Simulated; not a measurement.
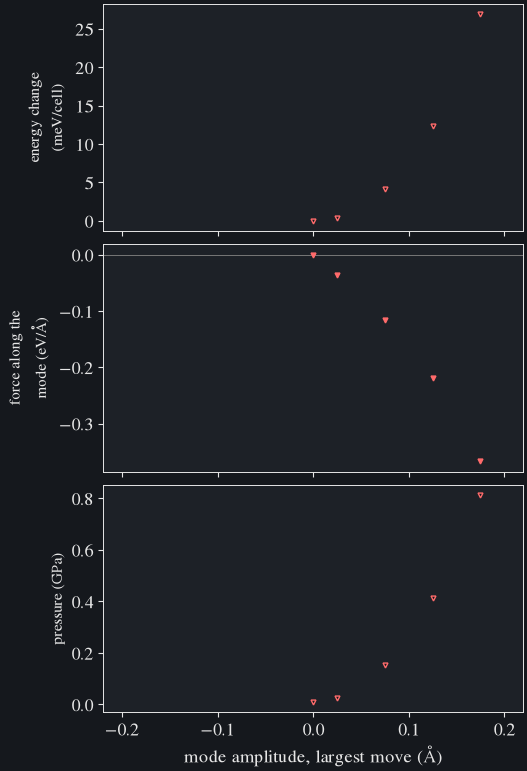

The figure shows the energy change, force along the mode and pressure against mode amplitude for Nb₂O₅, space group C2 (No. 5).

Structure:
```yaml
crystal:
  lattice:
    - [2.98075, -2.54495, 0.00800]
    - [2.98075, 2.54495, 0.00800]
    - [-2.68696, 0.00000, 5.07490]
  atoms:
    - { symbol: Nb, position: [0.76627, 0.85137, 0.70738] }
    - { symbol: Nb, position: [0.14863, 0.23373, 0.29262] }
    - { symbol: O, position: [0.72293, 0.27707, 0.50000] }
    - { symbol: O, position: [0.21809, 0.63755, 0.65087] }
    - { symbol: O, position: [0.11214, 0.24251, 0.95965] }
    - { symbol: O, position: [0.75749, 0.88786, 0.04035] }
    - { symbol: O, position: [0.36245, 0.78191, 0.34913] }
```

Displacement pattern for amplitude 1 (x, y, z for each atom, in the order of the cell):
```tsv
atom	x	y	z
Nb1	0.05	0.25	-0.04
Nb2	0.05	-0.25	-0.04
O3	-0.68	0.00	0.73
O4	-0.06	0.47	-0.29
O5	0.09	-0.19	0.14
O6	0.09	0.19	0.14
O7	-0.06	-0.47	-0.29
```

How it was computed, with an electronic-structure code: a normal mode of the cell frozen into a crystal at growing amplitude, by plane-wave density functional theory with PAW datasets, free energies less that of the undisturbed cell, pressure positive in compression; scalar-relativistic. Level: PBEsol, no spin polarisation.

```
       setting                   value
   wave cutoff                  420 eV
        k mesh                   8×8×6
   occupations                Gaussian
smearing width                 0.05 eV
       k shift  (0, 0, 0) (mesh steps)
         start                 relaxed
```

The points at mode amplitude −0.15, −0.05, 0.1 and 0.2 follow from computed ones by symmetry.

The points at mode amplitude −0.200 Å, −0.150 Å, −0.100 Å, −0.050 Å, 0.050 Å, 0.100 Å, 0.150 Å and 0.200 Å are left out of the plot. What values does the calculation give there?

| mode amplitude, largest move (Å) | energy change (meV/cell) | force along the mode (eV/Å) | pressure (GPa) |
| --- | --- | --- | --- |
| −0.200 | 37.2 | 0.4629 | 1.069 |
| −0.150 | 18.7 | 0.2871 | 0.594 |
| −0.100 | 7.6 | 0.1635 | 0.266 |
| −0.050 | 1.8 | 0.0735 | 0.074 |
| 0.050 | 1.8 | −0.0735 | 0.074 |
| 0.100 | 7.6 | −0.1635 | 0.266 |
| 0.150 | 18.7 | −0.2871 | 0.594 |
| 0.200 | 37.2 | −0.4629 | 1.069 |

Cost: 9 of the runs behind this (PBEsol single point; inputs of 7 atoms) took 21 to 36 s of wall time each (median 23 s), on 2 threads of Arm Neoverse V2 or Intel Xeon Platinum 8259CL (Skylake/Cascade Lake). Launch command: `dft run input.yaml --threads 2 --pin off --max-ram 5120MiB --backend cpu --events-out ev --progress --plain --runs-dir out`. The hosts were shared with other jobs. The program was a development build.
